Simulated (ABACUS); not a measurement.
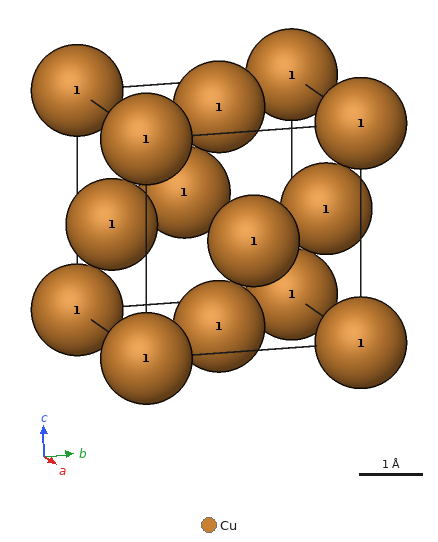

**Figure 1.** The input geometry (spheres-only view of the cell 4 times as large as that of the calculation, set on its symmetry axes, seen slightly off an axis; atoms are numbered from 1 in the order of the input).

**Run report: Cu, band-structure run**

- system: Cu (1 atom in the cell)
- method: Kohn-Sham DFT of a periodic cell, revTPSS, SG15 ONCV 1.2 PBE, no spin polarisation (ABACUS 3.10.1)

The structure derives from an entry of the Crystallography Open Database. It belongs to a series of runs on one base structure; here: bands on the converged density.

**Output**
```
ABACUS v3.10.1

               Atomic-orbital Based Ab-initio Computation at UStc

 ------------------------------------------------------------------------------------

 READING GENERAL INFORMATION
                           global_out_dir = OUT.Cu/
                           global_in_card = INPUT
                               pseudo_dir = ./
                              orbital_dir =
                                    DSIZE = 4
                                    GSIZE = 1

 READING UNITCELL INFORMATION
                                    ntype = 1
                  lattice constant (Bohr) = 1.88973
              lattice constant (Angstrom) = 1

 READING ATOM TYPE 1
                               atom label = Cu
                      L=0, number of zeta = 1
                      L=1, number of zeta = 1
                      L=2, number of zeta = 1
             number of atom for this type = 1

                        TOTAL ATOM NUMBER = 1
DIRECT COORDINATES
    atom                   x                   y                   z     mag                  vx                  vy                  vz
taud_Cu1            0.0000000000        0.0000000000        0.0000000000  0.0000        0.0000000000        0.0000000000        0.0000000000

                          Volume (Bohr^3) = 79.7006
                             Volume (A^3) = 11.8104

 Lattice vectors: (Cartesian coordinate: in unit of a_0)
             +2.55619                  +0                  +0
              +1.2781            +2.21373                  +0
              +1.2781           +0.737909            +2.08712
 Reciprocal vectors: (Cartesian coordinate: in unit of 2 pi/a_0)
            +0.391207           -0.225864            -0.15971
                   -0           +0.451727            -0.15971
                   +0                  -0           +0.479129
 The esolver type has been set to : ksdft_pw

                PAO radial cut off (Bohr) = 10

 Read in pseudopotential file is Cu_ONCV_PBE-1.2.upf
                     pseudopotential type = NC
          exchange-correlation functional = PBE
                 nonlocal core correction = 0
                        valence electrons = 19
                                     lmax = 2
                           number of zeta = 0
                     number of projectors = 6
                           L of projector = 0
                           L of projector = 0
                           L of projector = 1
                           L of projector = 1
                           L of projector = 2
                           L of projector = 2
 XC functional updated to : MGGA_X_REVTPSS+MGGA_C_REVTPSS
          exchange-correlation functional = MGGA_X_REVTPSS+MGGA_C_REVTPSS
     initial pseudo atomic orbital number = 0

 SETUP THE ELECTRONS NUMBER
            electron number of element Cu = 19
      total electron number of element Cu = 19
            AUTOSET number of electrons:  = 19
                           occupied bands = 10
                                   NBANDS = 20
                                   NLOCAL = 9

%%%%%%%%%%%%%%%%%%%%%%%%%%%%%%%%%%%%%%%%%%%%%%%%%%%%%%%%%%%%%%%%%%%%%%%%%%%%%%%%%%%%%%%%%%%%%%%%%%%%%%%%%%
 Warning: the number of valence electrons in pseudopotential > 11 for Cu: [Ar] 3d10 4s1
 Pseudopotentials with additional electrons can yield (more) accurate outcomes, but may be less efficient.
 If you're confident that your chosen pseudopotential is appropriate, you can safely ignore this warning.
%%%%%%%%%%%%%%%%%%%%%%%%%%%%%%%%%%%%%%%%%%%%%%%%%%%%%%%%%%%%%%%%%%%%%%%%%%%%%%%%%%%%%%%%%%%%%%%%%%%%%%%%%%

 SETUP THE PLANE WAVE BASIS
 energy cutoff for charge/potential (unit:Ry) = 424
            fft grid for charge/potential = [ 32, 32, 32 ]
                        fft grid division = [ 1, 1, 1 ]
        big fft grid for charge/potential = [ 32, 32, 32 ]
                                     nbxx = 32768
                                     nrxx = 32768

 SETUP PLANE WAVES FOR CHARGE/POTENTIAL
                    number of plane waves = 11791
                         number of sticks = 673

 PARALLEL PW FOR CHARGE/POTENTIAL
     PROC   COLUMNS(POT)             PW
        1            673          11791
 --------------- sum -------------------
        1            673          11791
                            number of |g| = 169
                                  max |g| = 38.2607
                                  min |g| = 0

----------- Double Check Mixing Parameters Begin ------------
mixing_type: broyden
mixing_beta: 0.7
mixing_gg0: 1
mixing_gg0_min: 0.1
mixing_ndim: 8
----------- Double Check Mixing Parameters End ------------

 SETUP K-POINTS
                                    nspin = 1
                                   nkstot = 102
K-POINTS DIRECT COORDINATES
 KPOINTS    DIRECT_X    DIRECT_Y    DIRECT_Z  WEIGHT
       1  0.00000000  0.00000000  0.00000000  1.0000
       2  0.05000000  0.00000000  0.05000000  1.0000
       3  0.10000000  0.00000000  0.10000000  1.0000
       4  0.15000000  0.00000000  0.15000000  1.0000
       5  0.20000000  0.00000000  0.20000000  1.0000
       6  0.25000000  0.00000000  0.25000000  1.0000
       7  0.30000000  0.00000000  0.30000000  1.0000
       8  0.35000000  0.00000000  0.35000000  1.0000
       9  0.40000000  0.00000000  0.40000000  1.0000
      10  0.45000000  0.00000000  0.45000000  1.0000
      11  0.50000000  0.00000000  0.50000000  1.0000
      12  0.50000000  0.02500000  0.52500000  1.0000
      13  0.50000000  0.05000000  0.55000000  1.0000
      14  0.50000000  0.07500000  0.57500000  1.0000
      15  0.50000000  0.10000000  0.60000000  1.0000
      16  0.50000000  0.12500000  0.62500000  1.0000
      17  0.50000000  0.15000000  0.65000000  1.0000
      18  0.50000000  0.17500000  0.67500000  1.0000
      19  0.50000000  0.20000000  0.70000000  1.0000
      20  0.50000000  0.22500000  0.72500000  1.0000
      21  0.50000000  0.25000000  0.75000000  1.0000
      22  0.48750000  0.26250000  0.75000000  1.0000
      23  0.47500000  0.27500000  0.75000000  1.0000
      24  0.46250000  0.28750000  0.75000000  1.0000
      25  0.45000000  0.30000000  0.75000000  1.0000
      26  0.43750000  0.31250000  0.75000000  1.0000
      27  0.42500000  0.32500000  0.75000000  1.0000
      28  0.41250000  0.33750000  0.75000000  1.0000
      29  0.40000000  0.35000000  0.75000000  1.0000
      30  0.38750000  0.36250000  0.75000000  1.0000
[... 72 further k points ...]

           k-point number in this process = 26
       minimum distributed K point number = 25

[... K-POINTS CARTESIAN COORDINATES: 26 rows ...]

[... K-POINTS DIRECT COORDINATES: 26 rows ...]

 SETUP PLANE WAVES FOR WAVE FUNCTIONS
     energy cutoff for wavefunc (unit:Ry) = 106
              fft grid for wave functions = [ 32, 32, 32 ]
                    number of plane waves = 1917
                         number of sticks = 199

 PARALLEL PW FOR WAVE FUNCTIONS
     PROC   COLUMNS(POT)             PW
        1            199           1917
 --------------- sum -------------------
        1            199           1917

 SETUP NONLOCAL PSEUDOPOTENTIALS IN PLANE WAVE BASIS
 Cu non-local projectors:
 projector 1 L=0
 projector 2 L=0
 projector 3 L=1
 projector 4 L=1
 projector 5 L=2
 projector 6 L=2
      TOTAL NUMBER OF NONLOCAL PROJECTORS = 18

 Init Non-Local PseudoPotential table :
 Init Non-Local-Pseudopotential done.

                                     npwx = 1480

 -------------------------------------------
 NONSELF-CONSISTENT
 -------------------------------------------
                                 init_chg = file
 try to read charge from file
 Read in the charge density: OUT.Cu//Cu-CHARGE-DENSITY.restart
 try to read kinetic energy density from file
 Read in the kinetic energy density: OUT.Cu//Cu-TAU-DENSITY.restart

 PW ALGORITHM --------------- ION=   1  ELEC=   1--------------------------------
 k(1/102) Iter steps (avg)=11 threshold=1e-07
 k(2/102) Iter steps (avg)=11 threshold=1e-07
 k(3/102) Iter steps (avg)=11 threshold=1e-07
 k(4/102) Iter steps (avg)=20 threshold=1e-07
 k(5/102) Iter steps (avg)=19 threshold=1e-07
 k(6/102) Iter steps (avg)=12 threshold=1e-07
 k(7/102) Iter steps (avg)=14 threshold=1e-07
 k(8/102) Iter steps (avg)=12 threshold=1e-07
 k(9/102) Iter steps (avg)=16 threshold=1e-07
 k(10/102) Iter steps (avg)=34 threshold=1e-07
 k(11/102) Iter steps (avg)=26 threshold=1e-07
 k(12/102) Iter steps (avg)=25 threshold=1e-07
 k(13/102) Iter steps (avg)=19 threshold=1e-07
 k(14/102) Iter steps (avg)=18 threshold=1e-07
 k(15/102) Iter steps (avg)=16 threshold=1e-07
 k(16/102) Iter steps (avg)=18 threshold=1e-07
 k(17/102) Iter steps (avg)=17 threshold=1e-07
 k(18/102) Iter steps (avg)=17 threshold=1e-07
 k(19/102) Iter steps (avg)=16 threshold=1e-07
 k(20/102) Iter steps (avg)=16 threshold=1e-07
 k(21/102) Iter steps (avg)=15 threshold=1e-07
 k(22/102) Iter steps (avg)=16 threshold=1e-07
 k(23/102) Iter steps (avg)=16 threshold=1e-07
 k(24/102) Iter steps (avg)=24 threshold=1e-07
 k(25/102) Iter steps (avg)=27 threshold=1e-07
 k(26/102) Iter steps (avg)=24 threshold=1e-07
[... levels at 26 k points of this process ...]

 Density error is 0.00000000000
                          Error Threshold = 1.00000000000e-07
----------------------------------------------------------
     Energy           Rydberg                 eV
----------------------------------------------------------
 E_KohnSham     -364.7372392815      -4962.5047270180
 E_KS(sigma->0) -364.7371988059      -4962.5041763197
 E_Harris       -364.7372392815      -4962.5047270180
 E_band         -25.6293940869       -348.7057958691
 E_one_elec     -195.9114925863      -2665.5126028589
 E_Hartree      107.9207267584       1468.3368162158
 E_xc           -34.4615142706       -468.8729557887
 E_Ewald        -242.2848782319      -3296.4548831895
 E_entropy(-TS) -0.0000809511        -0.0011013967
 E_descf        0.0000000000         0.0000000000
 E_exx          0.0000000000         0.0000000000
 E_Fermi        1.4274078504         19.4208801359
----------------------------------------------------------

 charge density convergence is achieved
 final etot is -4962.5047270 eV
 EFERMI = 19.420880136 eV

 STATE ENERGY(eV) AND OCCUPATIONS    NSPIN == 1
 1/26 kpoint (Cartesian) = 0.0000 0.0000 0.0000 (1459 pws)
       1       -95.6793      0.0196078
       2       -52.8761      0.0196078
       3       -52.8761      0.0196078
       4       -52.8761      0.0196078
       5        8.09187      0.0196078
       6        14.4539      0.0196078
       7        14.4539      0.0196078
       8        14.4539      0.0196078
       9        15.2840      0.0196078
      10        15.2840      0.0196078
      11        40.0775        0.00000
      12        42.8357        0.00000
      13        42.8357        0.00000
      14        42.8357        0.00000
      15        45.0977        0.00000
      16        45.0977        0.00000
      17        45.0977        0.00000
      18        48.5721        0.00000
      19        54.1349        0.00000
      20        54.1349        0.00000

 2/26 kpoint (Cartesian) = 0.019560 -0.011293 0.015971 (1459 pws)
       1       -95.6788      0.0196078
       2       -52.8786      0.0196078
       3       -52.8771      0.0196078
       4       -52.8771      0.0196078
       5        8.21341      0.0196078
       6        14.4172      0.0196078
       7        14.4830      0.0196078
       8        14.4830      0.0196078
       9        15.2508      0.0196078
      10        15.2974      0.0196078
      11        39.6472        0.00000
      12        41.5921        0.00000
      13        41.5921        0.00000
      14        42.2733        0.00000
      15        45.7887        0.00000
      16        46.4042        0.00000
      17        46.4042        0.00000
      18        48.9879        0.00000
      19        51.8067        0.00000
      20        54.3576        0.00000

 3/26 kpoint (Cartesian) = 0.039121 -0.022586 0.031942 (1451 pws)
       1       -95.6775      0.0196078
       2       -52.8859      0.0196078
       3       -52.8800      0.0196078
       4       -52.8800      0.0196078
       5        8.57409      0.0196078
       6        14.3112      0.0196078
       7        14.5695      0.0196078
       8        14.5695      0.0196078
       9        15.1566      0.0196078
      10        15.3361      0.0196078
      11        38.7610        0.00000
      12        39.7263        0.00000
      13        39.7263        0.00000
      14        41.0708        0.00000
      15        47.3353        0.00000
      16        47.4524        0.00000
      17        48.4492        0.00000
      18        48.4492        0.00000
      19        51.7538        0.00000
      20        55.0365        0.00000

 4/26 kpoint (Cartesian) = 0.058681 -0.033880 0.047913 (1447 pws)
       1       -95.6755      0.0196078
       2       -52.8973      0.0196078
       3       -52.8845      0.0196078
       4       -52.8845      0.0196078
       5        9.16043      0.0196078
       6        14.1480      0.0196078
       7        14.7100      0.0196078
       8        14.7100      0.0196078
       9        15.0202      0.0196078
      10        15.3967      0.0196078
      11        37.8416        0.00000
      12        37.8935        0.00000
      13        37.8935        0.00000
      14        39.6801        0.00000
      15        44.2227        0.00000
      16        49.6527        0.00000
      17        50.5541        0.00000
      18        50.5541        0.00000
      19        53.7002        0.00000
      20        56.1987        0.00000

 5/26 kpoint (Cartesian) = 0.078241 -0.045173 0.063884 (1463 pws)
       1       -95.6730      0.0196078
       2       -52.9116      0.0196078
       3       -52.8902      0.0196078
       4       -52.8902      0.0196078
       5        9.94205      0.0196078
       6        13.9453      0.0196078
       7        14.8803      0.0196078
       8        14.8981      0.0196078
       9        14.8981      0.0196078
      10        15.4735      0.0196078
      11        36.1809        0.00000
      12        36.1809        0.00000
      13        37.0299        0.00000
      14        38.0133        0.00000
      15        41.5037        0.00000
      16        52.2284        0.00000
      17        52.6173        0.00000
      18        52.6173        0.00000
      19        55.8605        0.00000
      20        56.9780        0.00000

 6/26 kpoint (Cartesian) = 0.097802 -0.056466 0.079855 (1475 pws)
       1       -95.6701      0.0196078
       2       -52.9274      0.0196078
       3       -52.8965      0.0196078
       4       -52.8965      0.0196078
       5        10.8496      0.0196078
       6        13.7244      0.0196078
       7        14.8170      0.0196078
       8        15.1231      0.0196078
       9        15.1231      0.0196078
      10        15.5592      0.0196078
      11        34.6296        0.00000
      12        34.6296        0.00000
      13        35.7002        0.00000
      14        36.3599        0.00000
      15        39.7517        0.00000
      16        54.6331        0.00000
      17        54.6331        0.00000
      18        55.1209        0.00000
      19        57.4788        0.00000
      20        57.9382        0.00000

[... levels at 20 further k points ...]

 --------------------------------------------
 !FINAL_ETOT_IS -4962.504727018025 eV
 --------------------------------------------

 Output bands in file: OUT.Cu/BANDS_1.dat
```

**Standard output**
```
ABACUS v3.10.1

               Atomic-orbital Based Ab-initio Computation at UStc

 dft_functional readin is: MGGA_X_REVTPSS+MGGA_C_REVTPSS
 dft_functional in pseudopot file is: PBE
 Please make sure this is what you need

%%%%%%%%%%%%%%%%%%%%%%%%%%%%%%%%%%%%%%%%%%%%%%%%%%%%%%%%%%%%%%%%%%%%%%%%%%%%%%%%%%%%%%%%%%%%%%%%%%%%%%%%%
 Warning: the number of valence electrons in pseudopotential > 11 for Cu: [Ar] 3d10 4s1
 Pseudopotentials with additional electrons can yield (more) accurate outcomes, but may be less efficient.
 If you're confident that your chosen pseudopotential is appropriate, you can safely ignore this warning.
%%%%%%%%%%%%%%%%%%%%%%%%%%%%%%%%%%%%%%%%%%%%%%%%%%%%%%%%%%%%%%%%%%%%%%%%%%%%%%%%%%%%%%%%%%%%%%%%%%%%%%%%%

 UNIFORM GRID DIM        : 32 * 32 * 32
 UNIFORM GRID DIM(BIG)   : 32 * 32 * 32
func,idMGGA_X_REVTPSS 212
func,idMGGA_C_REVTPSS 241
 ---------------------------------------------------------
 ---------------------------------------------------------
 SPIN    KPOINTS         PROCESSORS  THREADS
 1       102             4           4
 ---------------------------------------------------------
 Use plane wave basis
 ---------------------------------------------------------
 ELEMENT NATOM       XC
 Cu      1
 ---------------------------------------------------------
 Initial plane wave basis and FFT box
 ---------------------------------------------------------
 -------------------------------------------
 NONSELF-CONSISTENT :
 -------------------------------------------
 START CHARGE      : file
 ITER       ETOT/eV          EDIFF/eV         DRHO         DKIN     TIME/s
 DA1     -4.96250473e+03   0.00000000e+00   0.0000e+00   0.0000e+00  10.60
```

The run was set up as follows.

**Input**
```
INPUT_PARAMETERS
suffix              Cu
calculation         nscf
basis_type          pw
pseudo_dir          ./
symmetry            -1
dft_functional      MGGA_X_REVTPSS+MGGA_C_REVTPSS
ecutwfc             106.0
pseudo_rcut         10
nspin               1
nbands              20
ks_solver           dav
smearing_method     fd
smearing_sigma      0.00367493
scf_thr             1e-08
scf_nmax            100
mixing_type         broyden
mixing_beta         0.7
mixing_tau          1
init_chg            file
pw_diag_thr         1e-07
out_band            1
kpar                4
```

**File STRU**
```
ATOMIC_SPECIES
Cu 63.5460 Cu_ONCV_PBE-1.2.upf

LATTICE_CONSTANT
1.8897261246

LATTICE_VECTORS
2.5561910100 0.0000000000 0.0000000000
1.2780955050 2.2137263516 0.0000000000
1.2780955050 0.7379087839 2.0871212199

ATOMIC_POSITIONS
Direct

Cu
0.0
1
0.0000000000 0.0000000000 0.0000000000 1 1 1
```

**File KPT**
```
K_POINTS
12
Line
0.00000000 0.00000000 0.00000000 10 // G
0.50000000 0.00000000 0.50000000 10 // X
0.50000000 0.25000000 0.75000000 10 // W
0.37500000 0.37500000 0.75000000 10 // K
0.00000000 0.00000000 0.00000000 10 // G
0.50000000 0.50000000 0.50000000 10 // L
0.62500000 0.25000000 0.62500000 10 // U
0.50000000 0.25000000 0.75000000 10 // W
0.50000000 0.50000000 0.50000000 10 // L
0.37500000 0.37500000 0.75000000 1 // K
0.62500000 0.25000000 0.62500000 10 // U
0.50000000 0.00000000 0.50000000 1 // X
```

Command:
```bash
OMP_NUM_THREADS=1 mpirun -np 4 abacus > log
```

**Key numbers**

- outcome: converged
- space group (tolerance 0.01 Å): Fm-3m (225)
- electrons treated: 19
- Fermi energy of the self-consistent step: 17.421 eV
- hardware: 4 threads of Intel Xeon @ 2.50GHz (Skylake/Cascade Lake), 16 GiB of memory available, shared host
- wall time: 11 s (CPU time 44 s)
- peak memory: 0.36 GiB
